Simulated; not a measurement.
**Si$_{15}$C$_{16}$ (cell charge −3, with a compensating background) (cell with a defect): density, localisation and related maps**

```xyz
31
Lattice="6.1882 0.0000 0.0000 -3.0941 -5.3592 0.0000 0.0000 0.0000 -10.1293" Properties=species:S:1:pos:R:3 pbc="T T T"
Si    3.0941   -1.8109   -0.6084
Si   -1.5683   -4.4537   -0.6084
Si    1.5683   -4.4537   -0.6084
Si    4.6442   -0.8949   -5.6870
Si    1.5441   -0.8949   -5.6870
Si    3.0941   -3.5728   -5.7095
Si    0.0000   -3.5693   -5.6870
Si   -1.5033   -2.6543   -3.1306
Si    1.5033   -2.6543   -3.1306
Si    0.0000   -0.0505   -3.1306
Si    3.0941    0.0000   -3.1318
Si    4.6327   -2.6845   -8.2762
Si    1.5555   -2.6845   -8.2762
Si    3.0941   -5.3494   -8.2762
Si    3.0941    0.0000   -8.2410
C     0.0000   -1.7864   -2.7002
C     3.0942   -1.7885   -2.5353
C    -1.5489   -4.4649   -2.5353
C     1.5489   -4.4649   -2.5353
C     4.6398   -0.8924   -7.5943
C     1.5484   -0.8924   -7.5943
C     3.0941   -3.5728   -7.5598
C     0.0000   -3.5744   -7.5943
C     3.0941   -5.3398   -5.0692
C     3.0941    0.0000   -5.0497
C     4.6244   -2.6893   -5.0692
C     1.5639   -2.6893   -5.0692
C     3.0941   -5.2562  -10.0885
C     3.0941    0.0000  -10.1282
C     4.5520   -2.7311  -10.0885
C     1.6363   -2.7311  -10.0885
```

Spin-polarised.

Theory: DFT PBE, scalar-relativistic, plane waves, PAW.

Core electrons are frozen (PAW), and the valence fields are smoothed inside the atomic spheres.

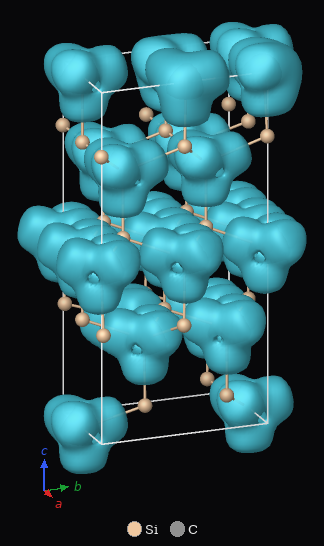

Figure 1. Isosurface of the ELF at 0.7 (cyan), seen slightly off an axis. Only the valence region is drawn (cores and ρ < 0.01 e/Å³ removed). Sticks mark near contacts.

Q: Identify the bonds, lone pairs and shells in this picture.

A: At this value the surface marks out 16 regions on C in which the atom's valence shell and bonds are merged, counted in one cell of 31 atoms. Regions shared between cells count once. Profiles from the grid: Si–C (1.79 Å): the ELF peaks at about 0.90 between the atoms; a covalent bond. Si–C (1.84 Å): the ELF peaks at about 0.90 between the atoms; a covalent bond.

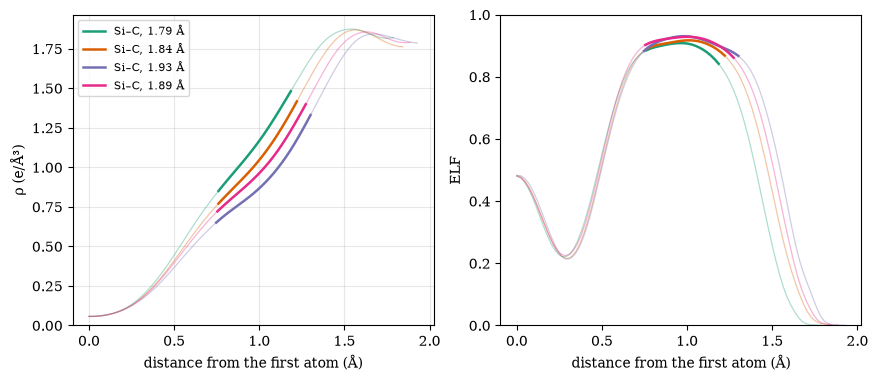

Figure 2. Valence electron density and ELF along straight lines between neighbouring atoms. Thin, pale parts lie inside the atomic spheres.

Q: What can be read from the curves?

A: Si–C (1.79 Å): the density is about 1 e/Å³ at the midpoint; the ELF peaks at about 0.90 between the atoms: localised, covalent bonding.
Si–C (1.84 Å): the density is about 0.95 e/Å³ at the midpoint; the ELF peaks at about 0.90 between the atoms; a covalent bond.
Si–C (1.93 Å): ρ at the midpoint is about 0.83 e/Å³; the ELF peaks at about 0.95 between the atoms: a shared electron pair.
Si–C (1.89 Å): the density is about 0.9 e/Å³ at the midpoint; the ELF peaks at about 0.95 between the atoms; localised, covalent bonding.

Cost: the PBE relaxation behind this (31 atoms in its input) took 4.5 s of wall time on 4 threads of AMD EPYC 9R45 (Zen 5), with a peak memory of 1.1 GiB. Launch command: `dft run input.yaml --threads 4 --pin off --max-ram 10240MiB --backend cpu --events-out ev --progress --plain --runs-dir out`. The host was shared, and the program was a development build.
